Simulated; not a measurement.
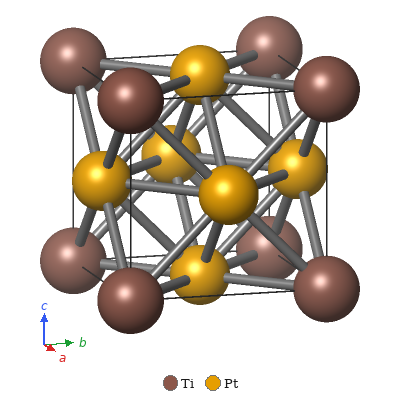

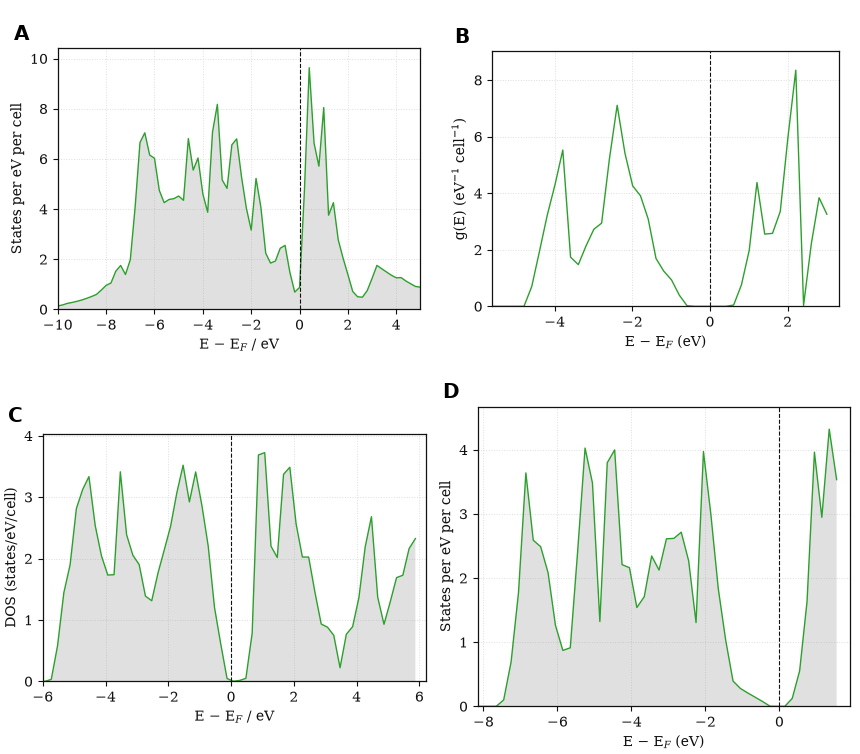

The first picture shows a structure, the second four computed total densities of states of different materials (energies from the Fermi level, put mid-gap where there is a gap). The structure was calculated with DFT, PBEsol, all-electron LAPW, scalar-relativistic, no spin polarisation.

Question: Which plot belongs to the structure shown?

Answer: A. The structure is TiPt₃, space group Pm-3m (No. 221), 4 atoms in the cell, and the calculation gives a metal. The others: B is NaScSe₂, space group R-3m (No. 166), 4 atoms in the cell (PBEsol, gap 1.2 eV); C is Te, space group P3_121 (No. 152), 3 atoms in the cell (LDA, gap 0.1 eV); D is MoS₂, space group R3m, 3 atoms in the cell (LDA, gap 0.6 eV).

Time and hardware: 4 timed runs behind this (inputs of 3 to 4 atoms) took 26 to 76 s of wall time each, on one thread of Arm Neoverse V1 or Intel Xeon 6975P-C (Granite Rapids). The hosts were shared with other jobs. The program was a development build.
